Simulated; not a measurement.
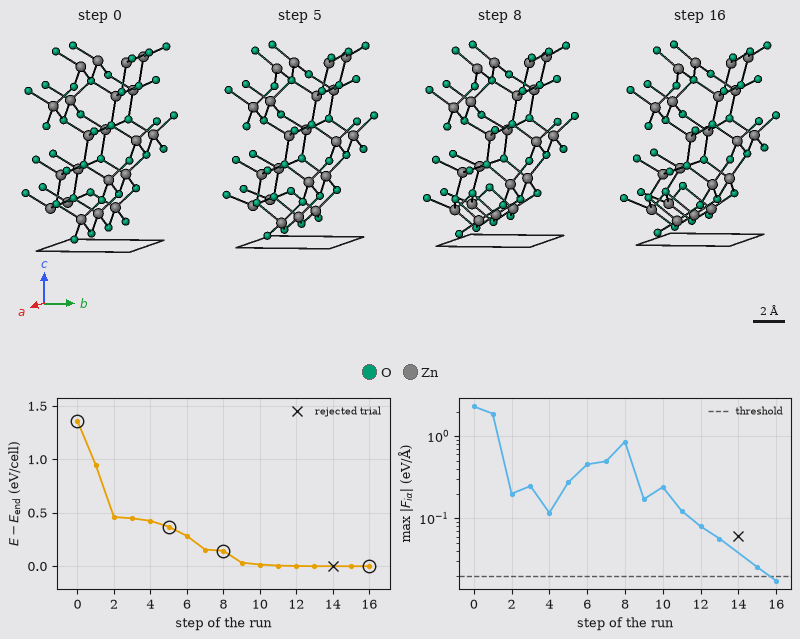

Frames of a relaxation of a slab of composition ZnO (cut from the P6_3mc phase), marked on the history of the run. The picture is a ball-and-stick view of the 2 × 1 repeat of the cell, outlined in the plane, without the vacuum (origin shifted), seen slightly off an axis.

Case: (1 0 1) slab, atoms relaxed. The slab is the (1 0 1) face of ZnO.

Theory: DFT PBEsol, scalar-relativistic, plane waves, PAW. (plane-wave cutoff 420 eV; k-point mesh 9 × 5 × 1; occupations gaussian; smearing width 0.05 eV; no spin polarisation; dipole correction; atoms relaxed in a fixed cell; force threshold 0.02 eV/Å; at most 60 steps)

**Describe the path.**

An O atom moves most relative to the structure's centre: 1.23 Å at 71° to the normal (+c side). By element the largest moves are O 1.23 Å, Zn 0.38 Å. The lattice vectors keep their values. Near-neighbour distances that change, for instance: O–Zn 3.238 → 1.936 Å, O–Zn 3.238 → 2.224 Å, O–Zn 1.976 → 2.458 Å, O–Zn 1.976 → 2.132 Å. New near contacts form: O–Zn (3.24 → 1.94 Å), O–Zn (3.24 → 2.22 Å). Among the angles between lasting bonds that change: O–Zn–O 108.7° → 85.3°, O–Zn–O 108.7° → 91.1°, Zn–O–Zn 108.7° → 126.2°. The energy falls by 1.360 eV per cell of the calculation in 15 accepted moves (16 points after the start). Largest force component: 2.3 eV/Å at the start, 0.017 eV/Å at the end. The line search rejected the trial step at point 14 of the run, counted from 0. From step 0 to 5: an O atom moves most (0.54 Å), energy −0.989 eV per cell of the calculation. From step 5 to 8: an O atom moves most (0.58 Å), energy −0.225 eV per cell of the calculation. From step 8 to 16: an O atom moves most (0.48 Å), energy −0.145 eV per cell of the calculation.

```csv
step,"E − E(0), meV/atom","largest force component, eV/Å",note
0,0.00,2.3036,
1,-20.52,1.8861,
2,-44.95,0.1996,
3,-45.56,0.2474,
4,-46.73,0.1167,
5,-49.47,0.2746,
6,-53.79,0.4546,
7,-60.20,0.4947,
8,-60.73,0.8597,
9,-66.31,0.1710,
10,-67.18,0.2405,
11,-67.69,0.1235,
12,-67.87,0.0799,
13,-67.96,0.0568,
14,-67.92,0.0603,rejected
15,-67.98,0.0255,
16,-67.98,0.0174,
```

Cost: the PBEsol relaxation behind this (20 atoms in its input) took 15 min of wall time on 2 threads of AMD EPYC 9R45 (Zen 5), with a peak memory of 1.8 GiB. Launch command: `dft run input.yaml --threads 2 --pin off --max-ram 5120MiB --backend cpu --events-out ev --progress --plain --runs-dir out`. The host was shared, and the program was a development build.
